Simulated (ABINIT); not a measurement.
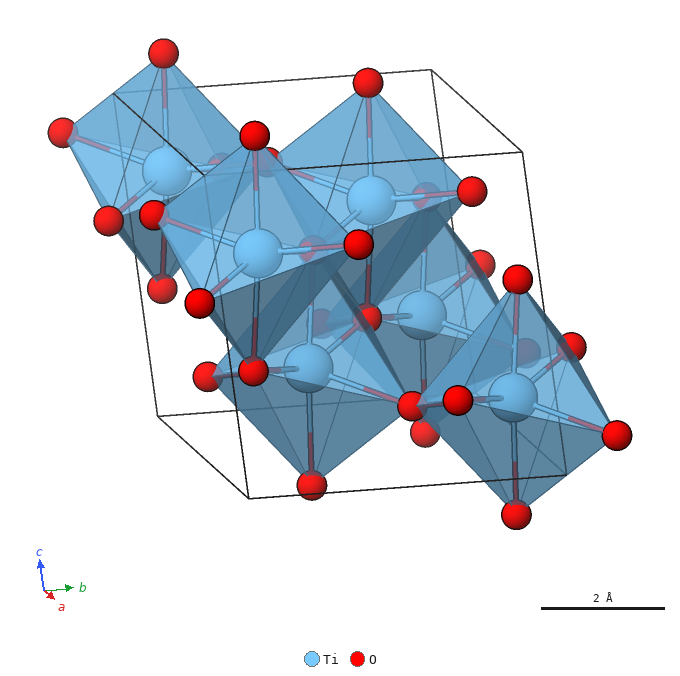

*The structure as given in the input (polyhedral view of the cell 2 times as large as that of the calculation, set on its symmetry axes, seen slightly off an axis; polyhedra are completed across the faces of the cell).*

**Single-point calculation, with input and output: TiO₂**

System: TiO₂ (C2/c, 6 atoms in the cell).
Method: Kohn-Sham DFT of a periodic cell, PBE, JTH PAW PBE v2.0, no spin polarisation (ABINIT 10.8.3).

The structure derives from a Materials Project entry.

Log:
```
.Version 10.8.3 of ABINIT
 Symmetries : space group C2/c (# 15); Bravais mC (1-face-center monocl.)
================================================================================
 Values of the parameters that define the memory need of the present run
     intxc =       0    ionmov =       0      iscf =      17    lmnmax =      18
     lnmax =       6     mgfft =      48  mpssoang =       3    mqgrid =    3001
     natom =       6  nloc_mem =       2    nspden =       1   nspinor =       1
    nsppol =       1      nsym =       4    n1xccc =       1    ntypat =       2
    occopt =       3   xclevel =       2
       mpw =        2512          nfft =       49152          nkpt =         114
 PAW method is used; the additional fine FFT grid is defined by:
   mgfftf=        64    nfftf =    129600
================================================================================
================================================================================

--------------------------------------------------------------------------------
------------- Echo of variables that govern the present computation ------------
--------------------------------------------------------------------------------
 -outvars: echo values of preprocessed input variables --------
            acell      7.2326416279E+00  7.2326416279E+00  1.0340655271E+01 Bohr
              amu      4.78800000E+01  1.59994000E+01
          chkprim           0
      chksymtnons           0
             ecut      2.30000000E+01 Hartree
                       outvar_i_n : Printing only first  50 k-points.
              ixc          11
                       outvar_i_n : Printing only first  50 k-points.
         kptrlatt        8    0    0      0    8    0      0    0    6
          kptrlen      5.78611330E+01
            natom           6
            nband          29
            ngfft          32      32      48
          ngfftdg          45      45      64
             nkpt         114
            nstep         100
             nsym           4
           ntypat           2
                       prtocc : prtvol=0, do not print more k-points.
           occopt           3
        pawecutdg      4.50000000E+01 Hartree
         pawxcdev           0
           prtden           0
        prtebands           0
           prteig           0
            prtwf           0
            rprim      7.0702564990E-01 -7.0718790320E-01  0.0000000000E+00
                       7.0702564990E-01  7.0718790320E-01  0.0000000000E+00
                      -4.8127050010E-01  0.0000000000E+00  8.7657213380E-01
          spgroup          15
           tolsym      1.00000000E-06
           tolvrs      1.00000000E-09
           tsmear      1.83746611E-03 Hartree
            typat      1  1  2  2  2  2
           useylm           1
                       outvars : Printing only first  50 k-points.
           xangst      7.3088575020E-01 -1.9806759959E+00  3.5974777502E+00
                       2.0476512501E+00  1.9806759959E+00  1.1991592501E+00
                       6.9627726211E-01  6.5627181124E-01  8.0175307795E-01
                       2.0822597382E+00 -6.5627181124E-01  3.9948839223E+00
                       3.3990252381E+00  6.5627181124E-01  1.5965654222E+00
                      -6.2048823776E-01 -6.5627181124E-01  3.2000715780E+00
            xcart      1.3811738972E+00 -3.7429351765E+00  6.7982476918E+00
                       3.8695000640E+00  3.7429351765E+00  2.2660825639E+00
                       1.3157733331E+00  1.2401739874E+00  1.5150937379E+00
                       3.9349006281E+00 -1.2401739874E+00  7.5492365179E+00
                       6.4232267950E+00  1.2401739874E+00  3.0170713900E+00
                      -1.1725528337E+00 -1.2401739874E+00  6.0472588658E+00
             xred      8.6589000000E-01  1.3411000000E-01  7.5000000000E-01
                       1.3411000000E-01  8.6589000000E-01  2.5000000000E-01
                       8.8755000000E-02  3.3122100000E-01  1.6714900000E-01
                       9.1124500000E-01  6.6877900000E-01  8.3285100000E-01
                       6.6877900000E-01  9.1124500000E-01  3.3285100000E-01
                       3.3122100000E-01  8.8755000000E-02  6.6714900000E-01
            znucl       22.00000    8.00000

================================================================================

 chkinp: Checking input parameters for consistency.

================================================================================
== DATASET  1 ==================================================================

--- !DatasetInfo
iteration_state: {dtset: 1, }
dimensions: {natom: 6, nkpt: 114, mband: 29, nsppol: 1, nspinor: 1, nspden: 1, mpw: 2512, }
cutoff_energies: {ecut:  23.0, pawecutdg:  45.0, }
electrons: {nelect:   4.80000000E+01, charge:   0.00000000E+00, occopt:   3.00000000E+00, tsmear:   1.83746611E-03, }
meta: {optdriver: 0, ionmov: 0, optcell: 0, iscf: 17, paral_kgb: 0, }
...

 Exchange-correlation functional for the present dataset will be:
  GGA: Perdew-Burke-Ernzerhof functional - ixc=11
  J.P.Perdew, K.Burke, M.Ernzerhof, PRL 77, 3865 (1996)

 Real(R)+Recip(G) space primitive vectors, cartesian coordinates (Bohr,Bohr^-1):
 R(1)=  5.1136631 -5.1148367  0.0000000  G(1)=  0.0977773 -0.0977548  0.0536833
 R(2)=  5.1136631  5.1148367  0.0000000  G(2)=  0.0977773  0.0977548  0.0536833
 R(3)= -4.9766523  0.0000000  9.0643303  G(3)=  0.0000000  0.0000000  0.1103225
 Unit cell volume ucvol=  4.7416512E+02 bohr^3
 Angles (23,13,12)=  1.09893361E+02  1.09893361E+02  9.00131471E+01 degrees

 Coarse grid specifications (used for wave-functions):

 getcut: wavevector=  0.0000  0.0000  0.0000  ngfft=  32  32  48
         ecut(hartree)=     23.000   => boxcut(ratio)=   2.04950

 Fine grid specifications (used for densities):

 getcut: wavevector=  0.0000  0.0000  0.0000  ngfft=  45  45  64
         ecut(hartree)=     45.000   => boxcut(ratio)=   2.01469

--- Pseudopotential description ------------------------------------------------
- pspini: atom type   1  psp file is ./Ti.GGA_PBE-JTH.xml
 Pseudopotential format is: paw10
 basis_size (lnmax)=  6 (lmn_size= 18), orbitals=   0   0   1   1   2   2
 Spheres core radius: rc_sph= 2.30802695
 Shapefunction is BESSEL type: shapef(r,l)=aa(1,l)*jl(q(1,l)*r)+aa(2,l)*jl(q(2,l)*r)
 Radius for shape functions =  2.01037111
 Compensation charge density is not taken into account in XC energy/potential

- pspini: atom type   2  psp file is ./O.GGA_PBE-JTH.xml
 Pseudopotential format is: paw10
 basis_size (lnmax)=  4 (lmn_size=  8), orbitals=   0   0   1   1
 Spheres core radius: rc_sph= 1.41465230
 Shapefunction is SIN type: shapef(r)=[sin(pi*r/rshp)/(pi*r/rshp)]**2
 Radius for shape functions =  1.20231231
 Compensation charge density is not taken into account in XC energy/potential

   3.32921600E+03                                ecore*ucvol(ha*bohr**3)
--------------------------------------------------------------------------------

================================================================================

--- !BeginCycle
iteration_state: {dtset: 1, }
solver: {iscf: 17, nstep: 100, nline: 4, wfoptalg: 10, }
tolerances: {tolvrs: 1.00E-09, }
...

     iter   Etot(hartree)      deltaE(h)  residm     nres2
 ETOT  1  -180.21059780821    -1.802E+02 4.081E+00 5.266E+01
 ETOT  2  -182.28550498593    -2.075E+00 7.937E-02 1.355E+01
 ETOT  3  -182.27952471094     5.980E-03 5.792E-02 2.294E+01
 ETOT  4  -182.35887978990    -7.936E-02 4.732E-02 4.706E+01
 ETOT  5  -182.25723335739     1.016E-01 3.067E-02 8.595E-01
 ETOT  6  -182.26204649736    -4.813E-03 3.953E-02 1.421E-01
 ETOT  7  -182.26237313444    -3.266E-04 1.021E-03 2.401E-01
 ETOT  8  -182.26212776731     2.454E-04 6.661E-03 1.453E-01
 ETOT  9  -182.26194786445     1.799E-04 4.613E-03 3.076E-03
 ETOT 10  -182.26196355276    -1.569E-05 1.809E-03 1.726E-03
 ETOT 11  -182.26196121725     2.336E-06 1.299E-03 1.870E-05
 ETOT 12  -182.26196145813    -2.409E-07 8.223E-03 2.578E-06
 ETOT 13  -182.26196147094    -1.280E-08 1.512E-03 2.109E-06
 ETOT 14  -182.26196146936     1.573E-09 1.473E-03 9.976E-08
 ETOT 15  -182.26196146937    -3.496E-12 4.470E-04 3.234E-09
 ETOT 16  -182.26196146937    -4.462E-12 2.571E-04 3.799E-10

 At SCF step   16       nres2   =  3.80E-10 < tolvrs=  1.00E-09 =>converged.

 Cartesian components of stress tensor (hartree/bohr^3)
  sigma(1 1)=  5.55540840E-05  sigma(3 2)=  0.00000000E+00
  sigma(2 2)=  5.66783607E-05  sigma(3 1)=  8.42888835E-06
  sigma(3 3)=  3.38300614E-05  sigma(2 1)=  0.00000000E+00

--- !ResultsGS
iteration_state: {dtset: 1, }
comment   : Summary of ground state results
lattice_vectors:
- [  5.1136631,  -5.1148367,   0.0000000, ]
- [  5.1136631,   5.1148367,   0.0000000, ]
- [ -4.9766523,   0.0000000,   9.0643303, ]
lattice_lengths: [   7.23264,    7.23264,   10.34066, ]
lattice_angles: [109.893, 109.893,  90.013, ] # degrees, (23, 13, 12)
lattice_volume:   4.7416512E+02
convergence: {deltae: -4.462E-12, res2:  3.799E-10, residm:  2.571E-04, diffor: null, }
etotal    :  -1.82261961E+02
entropy   :   0.00000000E+00
fermie    :   1.52186709E-01
cartesian_stress_tensor: # hartree/bohr^3
- [  5.55540840E-05,   0.00000000E+00,   8.42888835E-06, ]
- [  0.00000000E+00,   5.66783607E-05,   0.00000000E+00, ]
- [  8.42888835E-06,   0.00000000E+00,   3.38300614E-05, ]
pressure_GPa:  -1.4324E+00
xred      :
- [  8.6589E-01,   1.3411E-01,   7.5000E-01, Ti]
- [  1.3411E-01,   8.6589E-01,   2.5000E-01, Ti]
- [  8.8755E-02,   3.3122E-01,   1.6715E-01,  O]
- [  9.1125E-01,   6.6878E-01,   8.3285E-01,  O]
- [  6.6878E-01,   9.1125E-01,   3.3285E-01,  O]
- [  3.3122E-01,   8.8755E-02,   6.6715E-01,  O]
cartesian_forces: # hartree/bohr
- [  1.35005874E-20,  -1.16267834E-03,   6.57114563E-20, ]
- [ -8.92738284E-20,   1.16267834E-03,   3.22859646E-20, ]
- [  1.18357551E-04,   6.26251410E-04,  -2.33596790E-03, ]
- [ -1.18357551E-04,  -6.26251410E-04,   2.33596790E-03, ]
- [ -1.18357551E-04,   6.26251410E-04,   2.33596790E-03, ]
- [  1.18357551E-04,  -6.26251410E-04,  -2.33596790E-03, ]
force_length_stats: {min:   1.16267834E-03, max:   2.42135197E-03, mean:   2.00179409E-03, }
...

 Integrated electronic density in atomic spheres:
 ------------------------------------------------
 Atom  Sphere_radius  Integrated_density
    1        2.30803         10.31576534
    2        2.30803         10.31576534
    3        1.41465          4.59417713
    4        1.41465          4.59417713
    5        1.41465          4.59417713
    6        1.41465          4.59417713

================================================================================

 ----iterations are completed or convergence reached----

 Mean square residual over all n,k,spin=   11.662E-07; max=  25.708E-05
 reduced coordinates (array xred) for    6 atoms
       0.865890000000      0.134110000000      0.750000000000
       0.134110000000      0.865890000000      0.250000000000
       0.088755000000      0.331221000000      0.167149000000
       0.911245000000      0.668779000000      0.832851000000
       0.668779000000      0.911245000000      0.332851000000
       0.331221000000      0.088755000000      0.667149000000
 rms dE/dt=  1.0855E-02; max dE/dt=  2.1763E-02; dE/dt below (all hartree)
    1      -0.005946909791      0.005946909791     -0.000000000000
    2       0.005946909791     -0.005946909791      0.000000000000
    3       0.002597933032     -0.003808414320      0.021763008862
    4      -0.002597933032      0.003808414320     -0.021763008862
    5       0.003808414320     -0.002597933032     -0.021763008862
    6      -0.003808414320      0.002597933032      0.021763008862

 cartesian coordinates (angstrom) at end:
    1      0.73088575020396    -1.98067599593509     3.59747775015346
    2      2.04765125008314     1.98067599593509     1.19915925005115
    3      0.69627726211494     0.65627181124163     0.80175307794720
    4      2.08225973817216    -0.65627181124163     3.99488392225741
    5      3.39902523805135     0.65627181124163     1.59656542215510
    6     -0.62048823776425    -0.65627181124163     3.20007157804951

 cartesian forces (hartree/bohr) at end:
    1      0.00000000000000    -0.00116267833703     0.00000000000000
    2     -0.00000000000000     0.00116267833703     0.00000000000000
    3      0.00011835755051     0.00062625141024    -0.00233596789661
    4     -0.00011835755051    -0.00062625141024     0.00233596789661
    5     -0.00011835755051     0.00062625141024     0.00233596789661
    6      0.00011835755051    -0.00062625141024    -0.00233596789661
 frms,max,avg= 1.2054373E-03 2.3359679E-03   0.000E+00  0.000E+00  0.000E+00 h/b

 cartesian forces (eV/Angstrom) at end:
    1      0.00000000000000    -0.05978732394042     0.00000000000000
    2     -0.00000000000000     0.05978732394042     0.00000000000000
    3      0.00608618995266     0.03220314229629    -0.12012029888344
    4     -0.00608618995266    -0.03220314229629     0.12012029888344
    5     -0.00608618995266     0.03220314229629     0.12012029888344
    6      0.00608618995266    -0.03220314229629    -0.12012029888344
 frms,max,avg= 6.1986078E-02 1.2012030E-01   0.000E+00  0.000E+00  0.000E+00 e/A
 length scales=  7.232641627869  7.232641627869 10.340655270991 bohr
              =  3.827349121500  3.827349121500  5.472039111500 angstroms
 Fermi (or HOMO) energy (hartree) =   0.15219   Average Vxc (hartree)=  -0.37835
 Eigenvalues (hartree) for nkpt= 114  k points:
 kpt#   1, nband= 29, wtk=  0.00260, kpt=  0.0000  0.0000  0.0000 (reduced coord)
  -1.96235   -1.96040   -1.09626   -1.08833   -1.08831   -1.08609   -1.08600   -1.08326
  -0.53210   -0.49598   -0.49155   -0.47953   -0.02758   -0.02399   -0.02351   -0.00966
   0.03836    0.03906    0.04037    0.08323    0.08451    0.08588    0.09598    0.09619
   0.18806    0.21427    0.25239    0.25285    0.25434
      occupation numbers for kpt#   1
   2.00000    2.00000    2.00000    2.00000    2.00000    2.00000    2.00000    2.00000
   2.00000    2.00000    2.00000    2.00000    2.00000    2.00000    2.00000    2.00000
   2.00000    2.00000    2.00000    2.00000    2.00000    2.00000    2.00000    2.00000
   0.00000    0.00000    0.00000    0.00000    0.00000
 prteigrs : prtvol=0 or 1, do not print more k-points.

--- !EnergyTerms
iteration_state     : {dtset: 1, }
comment             : Components of total free energy in Hartree
kinetic             :  4.56881998964533E+01
hartree             :  4.99057894090777E+01
xc                  : -1.83738450848903E+01
Ewald energy        : -1.20907976934493E+02
psp_core            :  7.02121659357780E+00
local_psp           : -1.49535061165143E+02
PAW spherical_terms :  3.93972852929332E+00
internal            : -1.82261948756125E+02
'-kT*entropy'       : -2.74609577701251E-12
total_energy        : -1.82261948756127E+02
total_energy_eV     : -4.95960028554818E+03
...

--- !EnergyTermsDC
iteration_state     : {dtset: 1, }
comment             : '"Double-counting" decomposition of free energy'
band_energy         : -2.42489554639150E+01
Ewald energy        : -1.20907976934493E+02
psp_core            :  7.02121659357780E+00
xc_dc               : -4.55974312427456E+01
PAW spherical_terms :  1.47118557820787E+00
internal            : -1.82261961469368E+02
'-kT*entropy'       : -2.74609577701251E-12
total_energy_dc     : -1.82261961469371E+02
total_energy_dc_eV  : -4.95960063149315E+03
...

--- !EnergyTermsWithPAWCore
iteration_state     : {dtset: 1, }
comment             : 'Components of total free energy, including PAW core contributions'
Total energy        : -2.00903044406410E+03
Total energy DC     : -2.00903045677735E+03
Total energy (eV)   : -5.46685033933630E+04
Total energy DC (eV): -5.46685037393080E+04
...

 Cartesian components of stress tensor (hartree/bohr^3)
  sigma(1 1)=  5.55540840E-05  sigma(3 2)=  0.00000000E+00
  sigma(2 2)=  5.66783607E-05  sigma(3 1)=  8.42888835E-06
  sigma(3 3)=  3.38300614E-05  sigma(2 1)=  0.00000000E+00

-Cartesian components of stress tensor (GPa)         [Pressure= -1.4324E+00 GPa]
- sigma(1 1)=  1.63445758E+00  sigma(3 2)=  0.00000000E+00
- sigma(2 2)=  1.66753494E+00  sigma(3 1)=  2.47986457E-01
- sigma(3 3)=  9.95314768E-01  sigma(2 1)=  0.00000000E+00

== END DATASET(S) ==============================================================
================================================================================

 -outvars: echo values of variables after computation  --------
            acell      7.2326416279E+00  7.2326416279E+00  1.0340655271E+01 Bohr
           etotal     -1.8226196147E+02
            fcart      1.3500587429E-20 -1.1626783370E-03  6.5711456267E-20
                      -8.9273828393E-20  1.1626783370E-03  3.2285964604E-20
                       1.1835755051E-04  6.2625141024E-04 -2.3359678966E-03
                      -1.1835755051E-04 -6.2625141024E-04  2.3359678966E-03
                      -1.1835755051E-04  6.2625141024E-04  2.3359678966E-03
                       1.1835755051E-04 -6.2625141024E-04 -2.3359678966E-03
            rprim      7.0702564990E-01 -7.0718790320E-01  0.0000000000E+00
                       7.0702564990E-01  7.0718790320E-01  0.0000000000E+00
                      -4.8127050010E-01  0.0000000000E+00  8.7657213380E-01
           strten      5.5554084029E-05  5.6678360689E-05  3.3830061360E-05
                       0.0000000000E+00  8.4288883450E-06  0.0000000000E+00
           xangst      7.3088575020E-01 -1.9806759959E+00  3.5974777502E+00
                       2.0476512501E+00  1.9806759959E+00  1.1991592501E+00
                       6.9627726211E-01  6.5627181124E-01  8.0175307795E-01
                       2.0822597382E+00 -6.5627181124E-01  3.9948839223E+00
                       3.3990252381E+00  6.5627181124E-01  1.5965654222E+00
                      -6.2048823776E-01 -6.5627181124E-01  3.2000715780E+00
             xred      8.6589000000E-01  1.3411000000E-01  7.5000000000E-01
                       1.3411000000E-01  8.6589000000E-01  2.5000000000E-01
                       8.8755000000E-02  3.3122100000E-01  1.6714900000E-01
                       9.1124500000E-01  6.6877900000E-01  8.3285100000E-01
                       6.6877900000E-01  9.1124500000E-01  3.3285100000E-01
                       3.3122100000E-01  8.8755000000E-02  6.6714900000E-01
 Calculation completed.
```

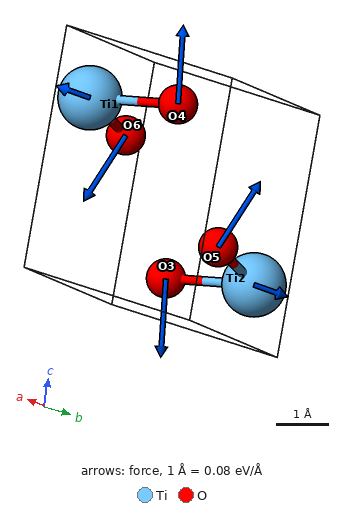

*Forces on the atoms as blue arrows (ball-and-stick view of the cell of the calculation, seen at an oblique angle; atoms are numbered from 1 in the order of the input).*

The largest act on all 4 O atoms (0.12 eV/Å); Ti1, Ti2 (0.06 eV/Å). The geometry is not a stationary point of this energy.

This output came from the following input.

The input:
```
# Pseudopotentials
pp_dirpath "./"
pseudos "Ti.GGA_PBE-JTH.xml, O.GGA_PBE-JTH.xml"

# Structure
acell 3.8273491215 3.8273491215 5.4720391115 Angstrom
rprim
     0.7070256499    -0.7071879032     0.0000000000
     0.7070256499     0.7071879032     0.0000000000
    -0.4812705001     0.0000000000     0.8765721338
ntypat 2
znucl 22 8
natom 6
typat 1 1 2 2 2 2
xred
     0.8658900000     0.1341100000     0.7500000000
     0.1341100000     0.8658900000     0.2500000000
     0.0887550000     0.3312210000     0.1671490000
     0.9112450000     0.6687790000     0.8328510000
     0.6687790000     0.9112450000     0.3328510000
     0.3312210000     0.0887550000     0.6671490000
chkprim 0
chksymtnons 0
tolsym 1.0e-6

# Plane-wave basis
ecut 23.0
pawecutdg 45.0
pawxcdev 0

# k points
kptopt 1
ngkpt 8 8 6
nshiftk 1
shiftk 0.0 0.0 0.0

# Exchange and correlation
ixc 11

# Bands and occupations
nband 29
occopt 3
tsmear 0.05 eV

# SCF cycle
nstep 100
tolvrs 1.0e-9

# Output
iomode 3
prtwf 0
prtden 0
prteig 0
prtebands 0
```

Launched with:
```bash
abinit run.abi > log 2>&1
```

Key numbers:

| quantity | value |
| --- | --- |
| outcome | converged |
| space group (tolerance 0.01 Å) | C2/c (15) |
| electrons treated | 48 |
| free energy | −4959.6006 eV |
| Fermi energy | 4.141 eV |
| gap on the k-point mesh | 2.07 eV |
| pressure | −1.43 GPa |
| largest force (length of the vector) | 0.125 eV/Å |
| hardware | 1 thread of Intel Xeon @ 2.50GHz (Skylake/Cascade Lake), 189 GiB of memory available, shared host |
| wall time | 17 min |
| peak memory | 0.33 GiB |
